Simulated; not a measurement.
# Calculations on SbPt

**1. A change**

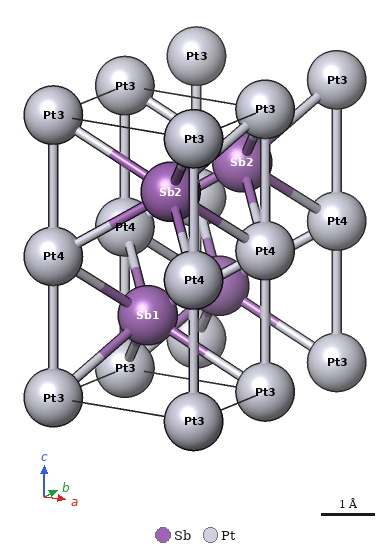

This is a symmetric starting cell of SbPt. A ball-and-stick model of the cell of the calculation, repeated 1 × 2 × 1 with one cell outlined, seen slightly off an axis.

Level of theory: DFT PBE, scalar-relativistic, plane waves, PAW. Set-up: plane-wave cutoff 420 eV; k-point mesh 12 × 12 × 8; occupations gaussian; smearing width 0.1 eV; no spin polarisation.

Change: The cell is strained by −4.5 % along c and −1.5 % across it (volume −7.5 %), the atoms keeping their fractional coordinates. No relaxation follows. The starting cell wasn't computed here and needn't be at equilibrium, so the pressure needn't be due to the change alone.

Input
```yaml
crystal:
  lattice:
    - [4.0660242036, 0.0, 0.0]
    - [-2.0330121018, 3.5212802527, 0.0]
    - [0.0, 0.0, 5.22307872]
  atoms:
    - { symbol: Sb, position: [0.3333333333, 0.6666666667, 0.25] }
    - { symbol: Sb, position: [0.6666666667, 0.3333333333, 0.75] }
    - { symbol: Pt, position: [0.0, 0.0, 0.0] }
    - { symbol: Pt, position: [0.0, 0.0, 0.5] }
basis:
  ecutwfc: 420
kpoints:
  mp_grid: { grid: [12, 12, 8] }
hamiltonian:
  xc: pbe
scf:
  occupations: { method: gaussian, width: 0.1 }
output:
  forces: true
  stress: true
  eigenvalues: true
```

Run as
```bash
dft run input.yaml --threads 1 --pin off --max-ram 1331MiB --backend cpu --events-out ev --progress --plain --runs-dir out
```

> What does the calculation give for the changed structure?

Near-neighbour distances before and after: Pt–Pt 2.736 → 2.612 Å, Pt–Sb 2.749 → 2.686 Å. The space group stays P6_3/mmc (No. 194). The pressure is 25.0 GPa (not all of it need come from the change, since the unchanged cell can be under pressure at this level too). The principal stresses (compression positive) are 30.4 GPa along c and 22.2 GPa across it. All forces vanish by symmetry.

Drawn alike, the variant:

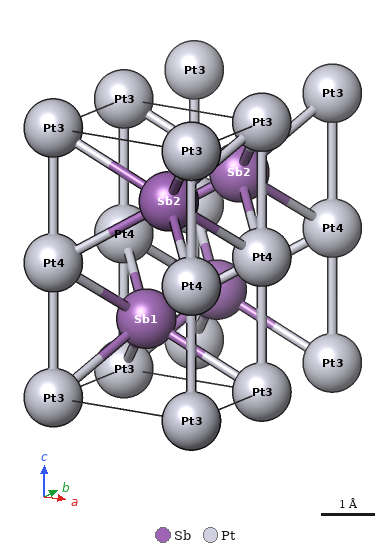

**2. A change**

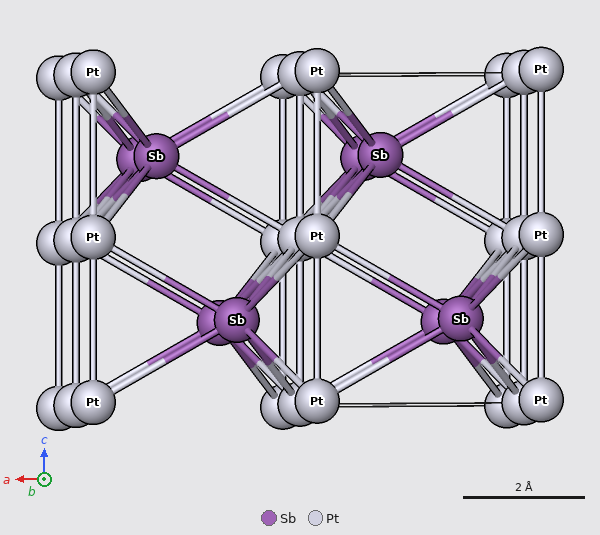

This is a symmetric starting cell of SbPt. The picture is a ball-and-stick view of the cell of the calculation, repeated 2 × 2 × 1 with one cell outlined, seen from a free direction.

Computed with DFT r2SCAN, scalar-relativistic, plane waves, PAW. Set-up: plane-wave cutoff 500 eV; k-point mesh 12 × 12 × 8; occupations gaussian; smearing width 0.1 eV; no spin polarisation.

The variant: The cell is strained by +5.3 % along c and −0.7 % across it (volume +3.8 %), the atoms keeping their fractional coordinates. No relaxation follows. The starting cell wasn't computed here and needn't be at equilibrium, so the pressure needn't be due to the change alone.

Input file:
```yaml
crystal:
  lattice:
    - [4.1012530854, 0.0, 0.0]
    - [-2.0506265427, 3.5517893593, 0.0]
    - [0.0, 0.0, 5.76223488]
  atoms:
    - { symbol: Sb, position: [0.3333333333, 0.6666666667, 0.25] }
    - { symbol: Sb, position: [0.6666666667, 0.3333333333, 0.75] }
    - { symbol: Pt, position: [0.0, 0.0, 0.0] }
    - { symbol: Pt, position: [0.0, 0.0, 0.5] }
basis:
  ecutwfc: 500
kpoints:
  mp_grid: { grid: [12, 12, 8] }
hamiltonian:
  xc: r2scan
scf:
  occupations: { method: gaussian, width: 0.1 }
output:
  forces: true
  stress: true
  eigenvalues: true
```

Command:
```bash
dft run input.yaml --threads 1 --pin off --max-ram 1331MiB --backend cpu --events-out ev --progress --plain --runs-dir out
```

Predict the response.

Answer. Among the bonded contacts that change: Pt–Pt 2.736 → 2.881 Å, Pt–Sb 2.749 → 2.772 Å. The space group stays P6_3/mmc (No. 194). The pressure is −0.8 GPa (not all of it need come from the change, since the unchanged cell can be under pressure at this level too). The principal stresses (compression positive) are −3.8 GPa along c and 0.7 GPa across it. All forces vanish by symmetry.

Drawn alike, the variant:

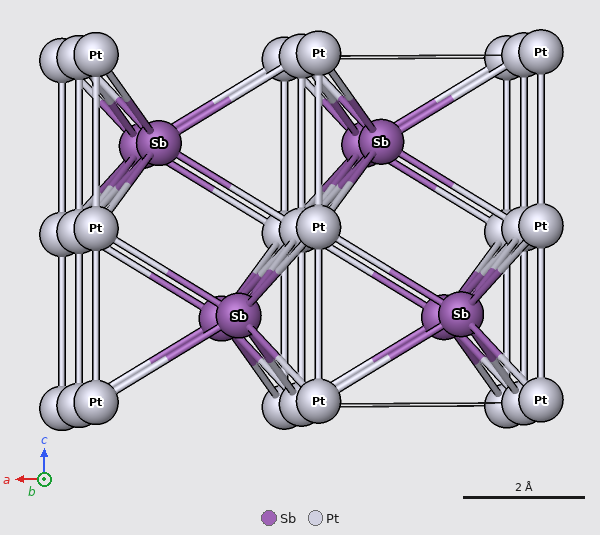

**3. Distortion**

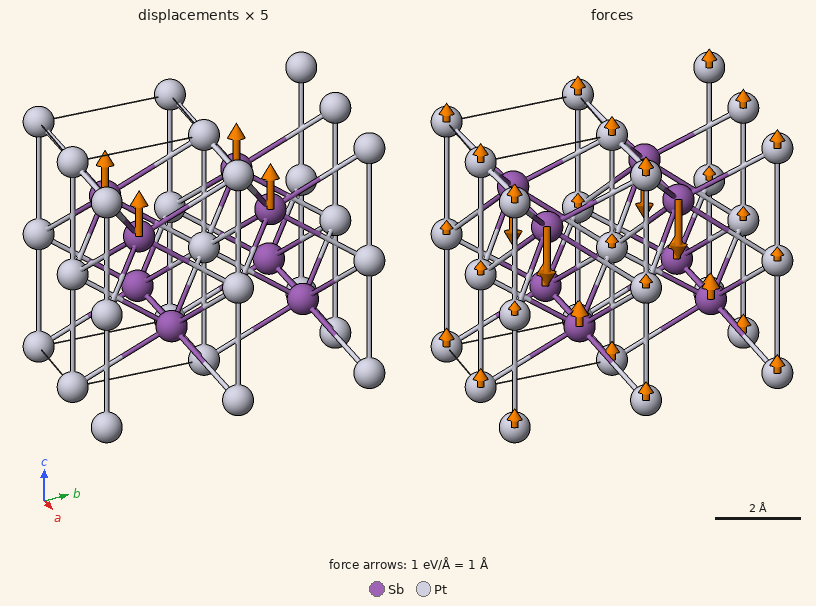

Left: a symmetric starting cell of SbPt, with orange arrows for the displacements applied to it. Right: the displaced structure with the computed forces. The picture is a ball-and-stick view of the cell of the calculation, repeated 2 × 2 × 1 with one cell outlined, seen slightly off an axis.

These are results of DFT PBE, scalar-relativistic, plane waves, PAW, not measurements. Set-up: plane-wave cutoff 420 eV; k-point mesh 12 × 12 × 8; occupations gaussian; smearing width 0.1 eV; no spin polarisation.

### Describe the distortion and the response.

A single atom, Sb, is moved by 0.22 Å along +c. No relaxation follows. The starting cell wasn't computed here and needn't be at equilibrium, so the pressure needn't be due to the change alone. The pressure is 9.8 GPa (not all of it need come from the change, since the unchanged cell can be under pressure at this level too). The principal stresses (compression positive) are 8.9 GPa along c and 10.3 GPa across it. The largest force is 1.5 eV/Å, on a Sb atom. The forces mostly point back along the displacements (cosine −0.86). Among the bonded contacts that change: Pt–Sb 2.749 → 2.644 to 2.868 Å. The space group (tolerance 0.01 Å) goes from P6_3/mmc (No. 194) to P3m1 (No. 156).

**4. Distortion**

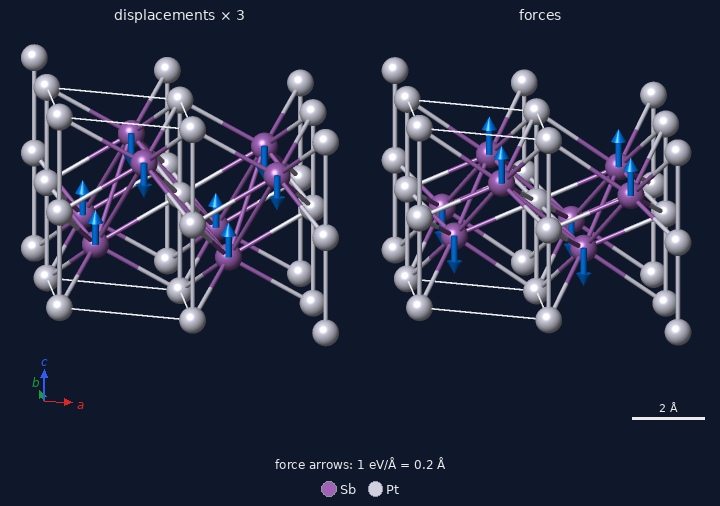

Left: a symmetric starting cell of SbPt, with blue arrows for the displacements applied to it (without the part that the change of the cell carries along). Right: the displaced structure with the computed forces. Besides, the cell is strained by −5.9 % along c and −2.9 % across it (volume −11.2 %). Style: ball-and-stick. Shown: the cell of the calculation, repeated 2 × 2 × 1 with one cell outlined, from a free direction.

Level of theory: DFT PBE, scalar-relativistic, plane waves, PAW. (plane-wave cutoff 420 eV; k-point mesh 12 × 12 × 8; occupations gaussian; smearing width 0.1 eV; no spin polarisation)

> Where do the forces point?

The Sb atoms are displaced by 0.33 Å relative to the cell. No relaxation follows. The starting cell wasn't computed here and needn't be at equilibrium, so the pressure needn't be due to the change alone. The pressure is 46.3 GPa (not all of it need come from the change, since the unchanged cell can be under pressure at this level too). The principal stresses (compression positive) are 45.0 GPa along c and 46.9 GPa across it. The largest forces, 5.4 eV/Å, act on 2 Sb atoms of the calculation's cell. The forces point straight back along the displacements (cosine −1.00). Near-neighbour distances before and after: Sb–Sb 3.629 → 3.002 to 3.983 Å, Pt–Sb 2.749 → 2.505 to 2.827 Å, Pt–Pt 2.736 → 2.575 Å. The space group (tolerance 0.01 Å) goes from P6_3/mmc (No. 194) to P-3m1 (No. 164).

Wall-clock times with 4 atoms in the input: PBE single point (3 runs), 15 to 34 s each; r2SCAN single point, 41 s. They ran on one thread (processor not recorded). The times give a sense of scale, and aren't a controlled comparison. The program was a development build.
